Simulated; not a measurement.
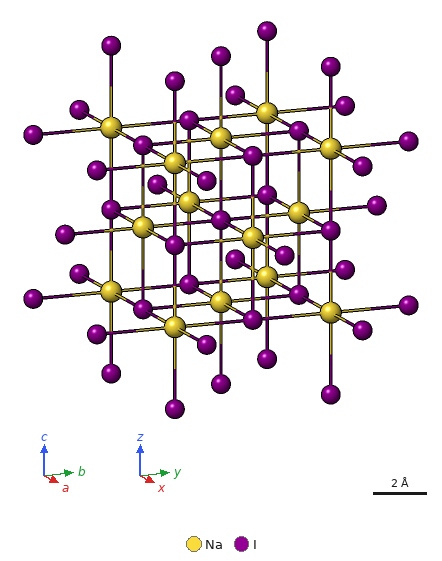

Energy scan for solid NaI (Fm-3m), in which the ratio of the cell's length along [111] to its lengths across, counted as 1 for the reference, is changed at fixed volume (a trigonal path), with the atoms kept at their fractional coordinates. x, y and z are the Cartesian axes of the input. The picture shows the reference cell. Style: ball-and-stick. Shown: the conventional cell (4 times the calculation's cell), slightly off an axis. Lengths and directions refer to the drawn axes.

The calculation used DFT r2SCAN, scalar-relativistic, plane waves, PAW. Set-up: plane-wave cutoff 500 eV; k-point mesh 8 × 8 × 8; occupations gaussian; smearing width 0.05 eV; no spin polarisation. Energies (free energies at the smearing named) are counted from the cell as listed in its source, which wasn't relaxed.

Input file:
```yaml
crystal:
  lattice:
    - [0.0, 3.2364, 3.2364]
    - [3.2364, 0.0, 3.2364]
    - [3.2364, 3.2364, 0.0]
  atoms:
    - { symbol: Na, position: [0.0, 0.0, 0.0] }
    - { symbol: I, position: [0.5, 0.5, 0.5] }
basis:
  ecutwfc: 500
kpoints:
  mp_grid: { grid: [8, 8, 8] }
hamiltonian:
  xc: r2scan
scf:
  occupations: { method: gaussian, width: 0.05 }
output:
  forces: true
  stress: true
  eigenvalues: true
```

Command:
```bash
dft run input.yaml --threads 1 --pin off --max-ram 1228MiB --backend cpu --events-out ev --progress --plain --runs-dir out
```

**What energies does the calculation give (the relative ratio: 0.50, 0.60, 0.71, 0.85, 1.00, 1.41, 2.00)?**

```tsv
axial ratio over its reference value	E − E(ref) (meV/atom)
0.50	177
0.60	153
0.71	92
0.85	26
1.00	0
1.41	184
2.00	960
```

Of the computed points the lowest is at the relative ratio 1.00, 0 meV/atom. The end points stand at 177 meV/atom (0.50) and 960 meV/atom (2.00). The distortion takes the space group from Fm-3m to R-3m, except for Pm-3m at 0.50. At the relative ratio 2.00 the cell of the drawing goes a 6.473 → 7.265 Å, b 6.473 → 7.265 Å, c 6.473 → 7.265 Å, α 90.0° → 60.0°, β 90.0° → 60.0°, γ 90.0° → 60.0°. The band gap on the mesh, 4.43 eV in the reference, closes at 2.00.

As a plot:

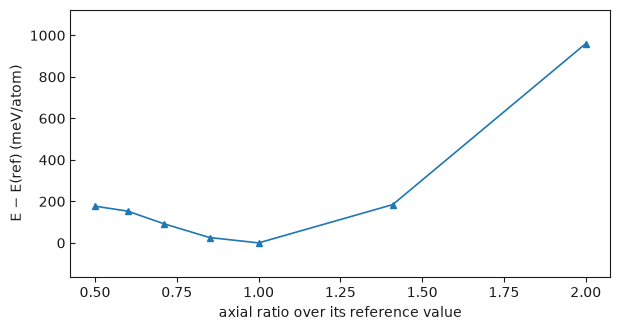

Run times: 7 of the runs behind this (r2SCAN single point; inputs of 2 atoms) took 6.2 to 13 s of wall time each (median 11 s), on one thread of Arm Neoverse V1 (where recorded). Some hosts were shared, so the times are rough. The program was a development build.
